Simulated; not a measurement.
Structure data:

```xyz
2
Lattice="4.1663 0.0000 0.0000 0.0000 4.1663 0.0000 0.0000 0.0000 4.1663" Properties=species:S:1:pos:R:3 pbc="T T T"
Ba    0.0000    0.0000    0.0000
Hg    2.0831    2.0831    2.0831
```

**Summarise the structure in words.**

The compound is BaHg. The symmetry is that of Pm-3m (No. 221), on a primitive cubic lattice. It belongs to the family called caesium chloride (CsCl, B2) type. In the cell are 1 Ba, 1 Hg, which makes 1 formula unit. The Ba atoms are each bonded to eight Hg in a cubic arrangement at 3.61 Å. Each Hg atom is coordinated by eight Ba in a cubic arrangement at 3.61 Å. The bonds build a three-dimensional framework.

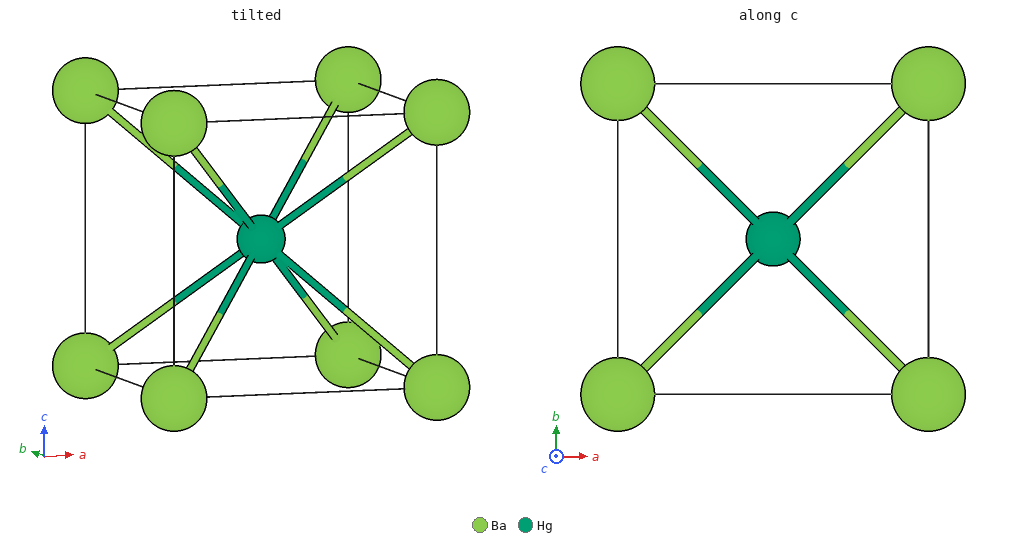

A ball-and-stick rendering, viewed slightly off an axis and along the c axis. The lines enclose the conventional unit cell; boundary atoms appear with their images.

The starting point was a structure listed in the Materials Project. The cell was then strained or its atoms displaced on purpose. A calculation with the program used it as input.

Timing: the r2SCAN single point behind this (2 atoms in its input) took 32 s of wall time on one thread (processor not recorded). The command was `dft run input.yaml --threads 1 --pin off --max-ram 1331MiB --backend cpu --events-out ev --progress --plain --runs-dir out`. The program was a development build.
